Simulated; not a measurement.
# Run report: Si, geometry relaxation (part 2 of 2)

Continued. System: Si (P6/mmm, 3 atoms in the cell). Method: DFT PBEsol, scalar-relativistic, plane waves, PAW, no spin polarisation; cutoff 420 eV, 6×6×8 k-mesh, Gaussian smearing of 0.1 eV. The structure was made by swapping elements on the sites of another compound; it need not be a known phase. It belongs to a series of runs on one base structure; here: Ti -> Si on all its sites, cell and atoms relaxed.

Geometry of the input (Å; fractional positions):
```
3.5300  0.0000  0.0000
-1.7650  3.0571  0.0000
0.0000  0.0000  2.1881
Si 0.0000  0.0000  0.0000
Si 0.3333  0.6667  0.5000
Si 0.6667  0.3333  0.5000
```

## The program's output, continued
```
SCF iter   1: F=—  HF=-1863.287681 eV  |F-HF|=—  |Δ(HF+E_count)|=         —  Δρ=4.17e-4  dr2=8.81e-5  ethr=6.28e-7  ⟨swp⟩=2.5  Hψ=2589  notcnv=0
preconditioner: auto → none  [insulator: Δε(μ)=0.105 eV  Ē_g=9.003 eV  σ=0.100 eV  W_gap=0.52  n_scr=6 (ndim 8)  ℏωp=19.7 eV  f_vac=0.000  D(μ)=1.37/eV (n_scr^D=6)  ε∞_Penn≈5.8]
SCF iter   2: F=—  HF=-1863.288142 eV  |F-HF|=—  |Δ(HF+E_count)|=   4.61e-4  Δρ=1.46e-4  dr2=1.08e-5  ethr=6.28e-7  ⟨swp⟩=2.3  Hψ=550  notcnv=0
SCF iter   3: F=—  HF=-1863.288138 eV  |F-HF|=—  |Δ(HF+E_count)|=   4.50e-6  Δρ=4.83e-5  dr2=2.69e-6  ethr=9.03e-8  ⟨swp⟩=2.4  Hψ=545  notcnv=0
SCF iter   4: F=—  HF=-1863.288140 eV  |F-HF|=—  |Δ(HF+E_count)|=   2.05e-6  Δρ=5.62e-6  dr2=8.58e-9  ethr=2.24e-8  ⟨swp⟩=2.5  Hψ=537  notcnv=0
SCF iter   5: F=-1863.288140 eV  HF=-1863.288140 eV  |F-HF|=3.75e-11  |Δ(HF+E_count)|=   2.61e-9  Δρ=7.41e-7  dr2=1.29e-10  ethr=2.50e-11  ⟨swp⟩=4.1  Hψ=1200  notcnv=0
SCF 10 converged in 5 iterations: F = -1863.288140 eV  dr2 = 1.29e-10
relax step  10: F+E_penalty+E_count = -1863.28813961 eV  Δ(F+E_penalty+E_count) = -3.523e-4 eV  max|allowed force component| = 5.551e-17 eV/Å  Δτ_max = 0.0000 Å  P = +0.030 GPa  Ω = 42.809 Å³  energy of the carried Pulay correction = -8.445e-3 eV  (5 SCF iters, accepted)
Basis set: ecut = 420 eV, 855 PW (Γ), exchange–correlation on 60×60×36 points (8 copies of the dense FFT grid, shifted against one another)
Initial wavefunctions: pseudopotential atomic-orbital guess (no wavefunctions were taken with the density)
iter 1 solved again at ethr=6.66e-7 eV; its pass at ethr=3.10e-3 eV (dr2=8.00e-5 eV) is discarded
SCF iter   1: F=—  HF=-1863.368388 eV  |F-HF|=—  |Δ(HF+E_count)|=         —  Δρ=1.21e-3  dr2=7.44e-5  ethr=6.66e-7  ⟨swp⟩=2.4  Hψ=3317  notcnv=0
preconditioner: auto → none  [insulator: Δε(μ)=0.105 eV  Ē_g=8.997 eV  σ=0.100 eV  W_gap=0.52  n_scr=6 (ndim 8)  ℏωp=19.7 eV  f_vac=0.000  D(μ)=1.39/eV (n_scr^D=8)  ε∞_Penn≈5.8]
SCF iter   2: F=—  HF=-1863.368544 eV  |F-HF|=—  |Δ(HF+E_count)|=   1.56e-4  Δρ=6.12e-4  dr2=1.85e-5  ethr=6.20e-7  ⟨swp⟩=1.0  Hψ=350  notcnv=0
SCF iter   3: F=—  HF=-1863.368600 eV  |F-HF|=—  |Δ(HF+E_count)|=   5.60e-5  Δρ=8.38e-5  dr2=7.37e-6  ethr=1.54e-7  ⟨swp⟩=2.4  Hψ=559  notcnv=0
SCF iter   4: F=—  HF=-1863.368601 eV  |F-HF|=—  |Δ(HF+E_count)|=   1.48e-6  Δρ=6.77e-6  dr2=6.18e-9  ethr=6.14e-8  ⟨swp⟩=2.4  Hψ=516  notcnv=0
SCF iter   5: F=—  HF=-1863.368600 eV  |F-HF|=—  |Δ(HF+E_count)|=   7.27e-7  Δρ=1.14e-6  dr2=2.11e-10  ethr=2.50e-11  ⟨swp⟩=4.7  Hψ=1443  notcnv=0
SCF iter   6: F=-1863.368600 eV  HF=-1863.368600 eV  |F-HF|=0.00e0  |Δ(HF+E_count)|=  2.77e-11  Δρ=6.59e-8  dr2=9.07e-13  ethr=1.76e-12  ⟨swp⟩=1.9  Hψ=1065  notcnv=0
SCF 11 converged in 6 iterations: F = -1863.368600 eV  dr2 = 9.07e-13
relax step  11: F+E_penalty+E_count = -1863.36860038 eV  Δ(F+E_penalty+E_count) = -8.046e-2 eV  max|allowed force component| = 7.556e-17 eV/Å  Δτ_max = 0.0000 Å  P = +1.059 GPa  Ω = 42.809 Å³  stress off target by 1.17e0 GPa  SCF on the basis re-selected at this cell (its energy is not comparable with the rows above)  (6 SCF iters)
basis re-selected at this cell: Δ(F+E_penalty+E_count) = -8.046e-2 eV, ΔP = +1.029 GPa vs the last step (what re-selecting the basis moved, of the pressure what is left beyond the Pulay correction that the steps carried, after the strain that the cell walked since its last selection, with what the two solves' SCF thresholds leave and, on support functions, any second-order correction that the steps lacked; it is no measure of the basis error at this ecutwfc). The dense FFT grid was sized anew with the basis: this SCF ran on 30×30×18 points, the steps before it on 24×24×15, so part of this shift can come from that change (see relax.cell in the input reference). This SCF's stress stands 1.17e0 GPa from its target on what of the cell is left free (relax.cell.stress_tol is 5.00e-1 GPa) and its largest allowed force component is 7.56e-17 eV/Å (relax.f_tol is 5.00e-2 eV/Å): not within both, so this SCF does not close the relaxation
Crystal: 3 atoms, lattice volume = 43.169 Å³
iter 1 solved again at ethr=3.27e-7 eV; its pass at ethr=3.10e-3 eV (dr2=3.92e-5 eV) is discarded
SCF iter   1: F=—  HF=-1863.369959 eV  |F-HF|=—  |Δ(HF+E_count)|=         —  Δρ=2.67e-4  dr2=4.10e-5  ethr=3.27e-7  ⟨swp⟩=2.1  Hψ=2623  notcnv=0
preconditioner: auto → none  [metal: Δε(μ)=0.092 eV  Ē_g=8.947 eV  σ=0.100 eV  W_gap=0.47  n_scr=6 (ndim 8)  ℏωp=19.6 eV  f_vac=0.000  D(μ)=1.41/eV (n_scr^D=8)]
SCF iter   2: F=—  HF=-1863.369947 eV  |F-HF|=—  |Δ(HF+E_count)|=   1.13e-5  Δρ=1.06e-4  dr2=6.44e-6  ethr=3.27e-7  ⟨swp⟩=2.4  Hψ=538  notcnv=0
SCF iter   3: F=—  HF=-1863.369945 eV  |F-HF|=—  |Δ(HF+E_count)|=   2.74e-6  Δρ=4.86e-5  dr2=1.14e-6  ethr=5.37e-8  ⟨swp⟩=2.4  Hψ=540  notcnv=0
SCF iter   4: F=-1863.369944 eV  HF=-1863.369944 eV  |F-HF|=2.04e-9  |Δ(HF+E_count)|=   5.83e-7  Δρ=6.10e-6  dr2=1.08e-8  ethr=2.50e-9  ⟨swp⟩=5.3  Hψ=1912  notcnv=0
SCF 12 converged in 4 iterations: F = -1863.369944 eV  dr2 = 1.08e-8
relax step  12: F+E_penalty+E_count = -1863.36994400 eV  Δ(F+E_penalty+E_count) = -1.344e-3 eV  max|allowed force component| = 5.166e-17 eV/Å  Δτ_max = 0.0000 Å  P = +0.185 GPa  Ω = 43.169 Å³  energy of the carried Pulay correction = -7.517e-5 eV  (4 SCF iters, dr2 threshold 3.00e-7 eV, accepted)
iter 1 solved again at ethr=8.20e-9 eV; its pass at ethr=3.10e-3 eV (dr2=9.84e-7 eV) is discarded
SCF iter   1: F=—  HF=-1863.370003 eV  |F-HF|=—  |Δ(HF+E_count)|=         —  Δρ=8.39e-6  dr2=1.25e-8  ethr=8.20e-9  ⟨swp⟩=3.0  Hψ=3557  notcnv=0
SCF iter   2: F=-1863.370008 eV  HF=-1863.370008 eV  |F-HF|=1.80e-9  |Δ(HF+E_count)|=   5.13e-6  Δρ=4.04e-6  dr2=2.09e-9  ethr=2.50e-11  ⟨swp⟩=3.9  Hψ=1783  notcnv=0
SCF 13 converged in 2 iterations: F = -1863.370008 eV  dr2 = 2.09e-9
relax step  13: F+E_penalty+E_count = -1863.37000778 eV  Δ(F+E_penalty+E_count) = -6.378e-5 eV  max|allowed force component| = 4.163e-17 eV/Å  Δτ_max = 0.0000 Å  P = +0.185 GPa  Ω = 43.169 Å³  stress off target by 2.44e-1 GPa  SCF on the basis re-selected at this cell (its energy is not comparable with the rows above)  (2 SCF iters)
```

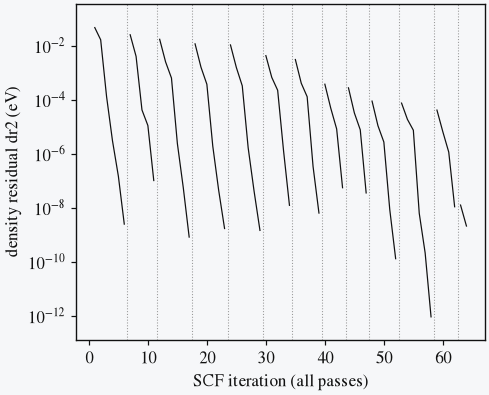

Fig. 1: Convergence of the self-consistent field: density residual dr2 against the SCF iteration. The dotted lines part the SCF passes of the relaxation: geometry steps, rejected trials and re-solves on a re-selected basis. The 13 passes take 2 to 6 iterations each, 64 in all.

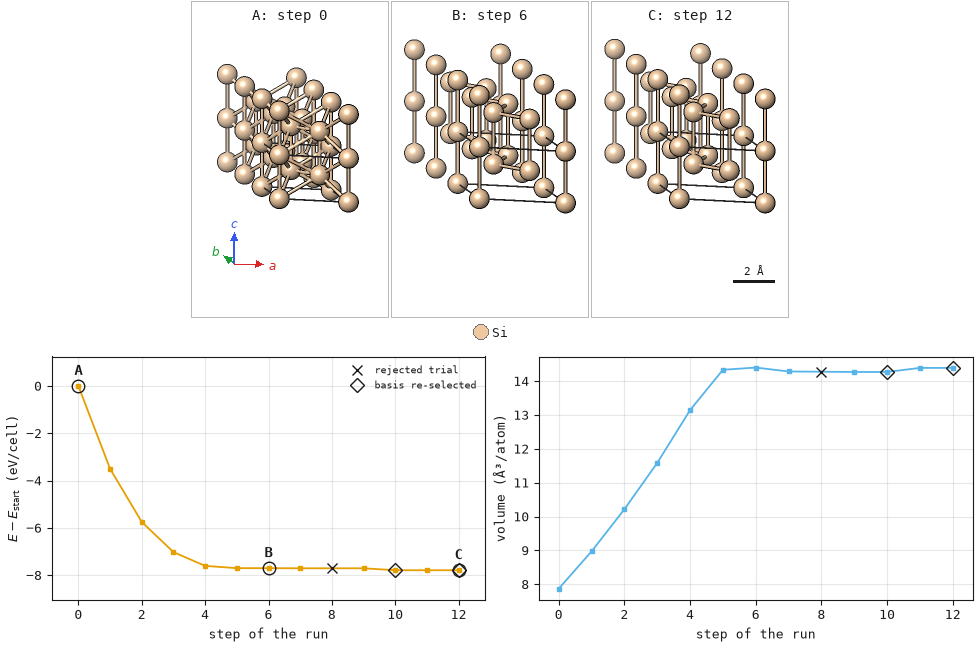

Fig. 2: Frames of the relaxation (ball-and-stick view of the cell of the calculation, repeated 1 × 3 × 2, seen slightly off an axis) above the curves, on which the letters mark them (the first geometry is step 0 here and step 1 in the log).

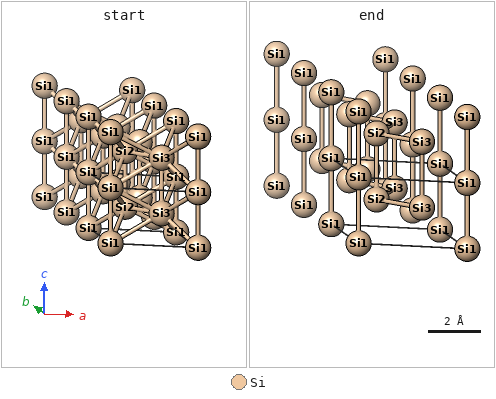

Fig. 3: Before (left) and after (right) the relaxation, at one scale (ball-and-stick view of the cell of the calculation, repeated 1 × 3 × 2, seen slightly off an axis). After 10 geometry steps the energy has fallen by 7.790 eV per cell of the calculation. All forces vanish by symmetry, so only the cell relaxes. The pressure goes from 213.94 to 0.19 GPa. The line search rejected the trial step at point 8 (counted from 0) and went back. No atom moves by more than 0.005 Å relative to the cell. The drawn cell changes as follows: a = b 3.530 → 4.383 Å (+24.2 %), c 2.188 → 2.595 Å (+18.6 %); the volume changes by +82.8 %. Among the contacts that change: Si1–Si2 2.313 → 2.844 Å, Si2–Si3 2.038 → 2.531 Å, Si1–Si1 2.188 → 2.595 Å. The space group stays P6/mmm (No. 191). The energy change given includes the shifts at the re-selections in mid-walk, which come without any move. A last SCF at the same geometry on a re-selected plane-wave basis shifts the energy by −0.1 meV per cell of the calculation. (Atoms are counted from 1 in the order of the input.)

```
basis re-selected at this cell: Δ(F+E_penalty+E_count) = -6.378e-5 eV, ΔP = +0.001 GPa vs the last step (what re-selecting the basis moved, of the pressure what is left beyond the Pulay correction that the steps carried, after the strain that the cell walked since its last selection, with what the two solves' SCF thresholds leave and, on support functions, any second-order correction that the steps lacked; it is no measure of the basis error at this ecutwfc). This SCF's stress stands 2.44e-1 GPa from its target on what of the cell is left free (relax.cell.stress_tol is 5.00e-1 GPa) and its largest allowed force component is 4.16e-17 eV/Å (relax.f_tol is 5.00e-2 eV/Å): within both
SCF converged after 2 iterations
Free energy (F): -1863.370008 eV
Harris-Foulkes:  -1863.370008 eV  (|F-HF|=1.80e-9)
Internal energy: -1863.362970 eV  (E = F + TS)
E sigma→0 (E₀):  -1863.366489 eV
Entropy (-TS):   -0.007038 eV (-2.346 meV/atom)
Fermi energy:    10.543309 eV
--- Per-component energies (eV) ---
  E_band       = 59.779469
  E_kinetic    = 123.798817
  E_local      = 6.639686  (includes V_loc(G=0)·N_el)
  E_nonlocal   = 76.707538
  E_hartree    = 1.475554
  E_xc         = -167.355925
  E_vxc        = -144.640331  (∫ρ·V_xc dr)
  E_paw        = -1494.972492  (= ΣΔE_a)
  E_vpaw       = -5.677402  (= ΣTr[D̂ρ^β])
  E_aug_tail   = 0.000021  (compensation charges beyond the density's cutoff)
  E_ewald      = -409.750850
  E_core_change = 0.094682  (= ΣΔE_core)
  E_smearing   = -0.007038  (= −TS)
  E_closure    = 0.000000  (closes the sum)
  Σ components = -1863.370008   (vs F -1863.370008, Δ=0.00e0)
--- Forces (eV/Å), atoms counted from 1 ---
  atom   1  Si     0.00000000    -0.00000000     0.00000000
  atom   2  Si    -0.00000000     0.00000000     0.00000000
  atom   3  Si     0.00000000    -0.00000000    -0.00000000
  max |Σ_I F_I| component: 1.85e-17 eV/Å
--- Stress (GPa, compression-positive) ---
        0.156041       0.000000      -0.000000
        0.000000       0.156041      -0.000000
       -0.000000      -0.000000       0.243993
  P = ⅓ Tr σ = 0.1854 GPa (1.854 kbar)
--- Band table (eV; the first three rows and the last of 35) ---
  k-point 0: bands = ["-3.7682", "5.5900", "5.8029", "6.2167", "6.2167", "6.3280", "6.3280", "16.0095", "17.6045", "21.8765"]
  k-point 1: bands = ["-3.4324", "5.9141", "6.1275", "6.5203", "6.5203", "6.6485", "6.6485", "12.1383", "19.6033", "20.4184"]
  k-point 2: bands = ["-2.4299", "6.8722", "7.0875", "7.4137", "7.4137", "7.6096", "7.6096", "8.0769", "16.3562", "16.9759"]
  k-point 34: bands = ["4.3301", "4.3301", "4.4050", "5.1451", "5.3456", "5.3456", "12.2886", "13.9727", "13.9727", "14.7033"]
--- Relaxed structure (11 steps of the walk, 10 accepted, 2 SCFs on fresh bases) ---
  F+E_penalty+E_count = -1863.37000778 eV   max|allowed force component| = 4.163e-17 eV/Å   (the final SCF, on the basis selected at the relaxed cell)
  cell:  # Å, volume = 43.1694 Å³
    - [4.383207841853635, 4.956719487322704e-33, -2.792040770750477e-17]
    - [-2.1916039209268177, 3.795969341112412, 1.3960203853752382e-17]
    - [-1.730640974395035e-17, -2.3502121929520083e-33, 2.5945453157783964]
  atoms:
    - { symbol: Si, position: [1.0421083610168004e-34, 1.1199739711084856e-34, 2.444969023534279e-36] }
    - { symbol: Si, position: [0.3333333333333333, 0.6666666666666666, 0.5] }
    - { symbol: Si, position: [0.6666666666666666, 0.3333333333333333, 0.5] }
```

## Trajectory as extended XYZ (Å, eV, eV/Å), 13 frames, from step=1 to step=13
```
3
Lattice="3.5300 0.0000 0.0000 -1.7650 3.0571 0.0000 0.0000 0.0000 2.1881" Properties=species:S:1:pos:R:3:forces:R:3 step=1 energy=-1855.57978 pressure_GPa=213.94
Si    0.0000    0.0000    0.0000    0.0000   0.0000   0.0000
Si    0.0000    2.0381    1.0940    0.0000   0.0000   0.0000
Si    1.7650    1.0190    1.0940    0.0000   0.0000   0.0000
3
Lattice="3.7057 0.0000 0.0000 -1.8529 3.2092 0.0000 0.0000 0.0000 2.2632" Properties=species:S:1:pos:R:3:forces:R:3 step=2 energy=-1859.08176 pressure_GPa=127.41
Si    0.0000    0.0000    0.0000    0.0000   0.0000   0.0000
Si    0.0000    2.1395    1.1316    0.0000   0.0000   0.0000
Si    1.8529    1.0697    1.1316    0.0000   0.0000   0.0000
3
Lattice="3.8777 0.0000 0.0000 -1.9388 3.3582 0.0000 0.0000 0.0000 2.3536" Properties=species:S:1:pos:R:3:forces:R:3 step=3 energy=-1861.32926 pressure_GPa=69.72
Si    0.0000    0.0000    0.0000    0.0000   0.0000   0.0000
Si    0.0000    2.2388    1.1768    0.0000   0.0000   0.0000
Si    1.9388    1.1194    1.1768    0.0000   0.0000   0.0000
3
Lattice="4.0497 0.0000 0.0000 -2.0249 3.5072 0.0000 0.0000 0.0000 2.4471" Properties=species:S:1:pos:R:3:forces:R:3 step=4 energy=-1862.60397 pressure_GPa=32.74
Si    0.0000    0.0000    0.0000    0.0000   0.0000   0.0000
Si    0.0000    2.3381    1.2235    0.0000   0.0000   0.0000
Si    2.0249    1.1691    1.2235    0.0000   0.0000   0.0000
3
Lattice="4.2238 0.0000 0.0000 -2.1119 3.6580 0.0000 0.0000 0.0000 2.5521" Properties=species:S:1:pos:R:3:forces:R:3 step=5 energy=-1863.18607 pressure_GPa=9.61
Si    0.0000    0.0000    0.0000    0.0000   0.0000   0.0000
Si    0.0000    2.4386    1.2760    0.0000   0.0000   0.0000
Si    2.1119    1.2193    1.2760    0.0000   0.0000   0.0000
3
Lattice="4.3577 0.0000 0.0000 -2.1788 3.7738 0.0000 0.0000 0.0000 2.6149" Properties=species:S:1:pos:R:3:forces:R:3 step=6 energy=-1863.28197 pressure_GPa=-0.51
Si    0.0000    0.0000    0.0000    0.0000   0.0000   0.0000
Si    0.0000    2.5159    1.3075    0.0000   0.0000   0.0000
Si    2.1788    1.2579    1.3075    0.0000   0.0000   0.0000
3
Lattice="4.4005 0.0000 0.0000 -2.2002 3.8109 0.0000 0.0000 0.0000 2.5761" Properties=species:S:1:pos:R:3:forces:R:3 step=7 energy=-1863.28284 pressure_GPa=-0.90
Si    0.0000    0.0000    0.0000    0.0000   0.0000   0.0000
Si    0.0000    2.5406    1.2880    0.0000   0.0000   0.0000
Si    2.2002    1.2703    1.2880    0.0000   0.0000   0.0000
3
Lattice="4.3754 0.0000 0.0000 -2.1877 3.7892 0.0000 0.0000 0.0000 2.5846" Properties=species:S:1:pos:R:3:forces:R:3 step=8 energy=-1863.28779 pressure_GPa=-0.06
Si    0.0000    0.0000    0.0000    0.0000   0.0000   0.0000
Si    0.0000    2.5261    1.2923    0.0000   0.0000   0.0000
Si    2.1877    1.2631    1.2923    0.0000   0.0000   0.0000
3
Lattice="4.3623 0.0000 0.0000 -2.1811 3.7778 0.0000 0.0000 0.0000 2.5956" Properties=species:S:1:pos:R:3:forces:R:3 step=9 energy=-1863.28744 pressure_GPa=0.10 accepted=F
Si    0.0000    0.0000    0.0000    0.0000   0.0000   0.0000
Si    0.0000    2.5186    1.2978    0.0000   0.0000   0.0000
Si    2.1811    1.2593    1.2978    0.0000   0.0000   0.0000
3
Lattice="4.3694 0.0000 0.0000 -2.1847 3.7840 0.0000 0.0000 0.0000 2.5892" Properties=species:S:1:pos:R:3:forces:R:3 step=10 energy=-1863.28814 pressure_GPa=0.03
Si    0.0000    0.0000    0.0000    0.0000   0.0000   0.0000
Si    0.0000    2.5226    1.2946    0.0000   0.0000   0.0000
Si    2.1847    1.2613    1.2946    0.0000   0.0000   0.0000
3
Lattice="4.3694 0.0000 0.0000 -2.1847 3.7840 0.0000 0.0000 0.0000 2.5892" Properties=species:S:1:pos:R:3:forces:R:3 step=11 energy=-1863.36860 pressure_GPa=1.06
Si    0.0000    0.0000    0.0000    0.0000   0.0000   0.0000
Si    0.0000    2.5226    1.2946    0.0000   0.0000   0.0000
Si    2.1847    1.2613    1.2946    0.0000   0.0000   0.0000
3
Lattice="4.3832 0.0000 0.0000 -2.1916 3.7960 0.0000 0.0000 0.0000 2.5945" Properties=species:S:1:pos:R:3:forces:R:3 step=12 energy=-1863.36994 pressure_GPa=0.18
Si    0.0000    0.0000    0.0000    0.0000   0.0000   0.0000
Si    0.0000    2.5306    1.2973    0.0000   0.0000   0.0000
Si    2.1916    1.2653    1.2973    0.0000   0.0000   0.0000
3
Lattice="4.3832 0.0000 0.0000 -2.1916 3.7960 0.0000 0.0000 0.0000 2.5945" Properties=species:S:1:pos:R:3:forces:R:3 step=13 energy=-1863.37001 pressure_GPa=0.19
Si    0.0000    0.0000    0.0000    0.0000   0.0000   0.0000
Si    0.0000    2.5306    1.2973    0.0000   0.0000   0.0000
Si    2.1916    1.2653    1.2973    0.0000   0.0000   0.0000
```

## Summary

```csv
quantity,value
outcome,converged
space group (tolerance 0.01 Å),P6/mmm (191)
electrons treated,12
free energy,−1863.3700 eV
Fermi energy,10.543 eV
gap on the k-point mesh,none (metallic)
pressure,0.19 GPa
final volume,43.17 Å³
largest force (length of the vector) at the end,under 0.001 eV/Å
final cell,"a = 4.383 Å, b = 4.383 Å, c = 2.595 Å, α = 90.00°, β = 90.00°, γ = 120.00°"
wall time,21 s
peak memory,0.32 GiB
```
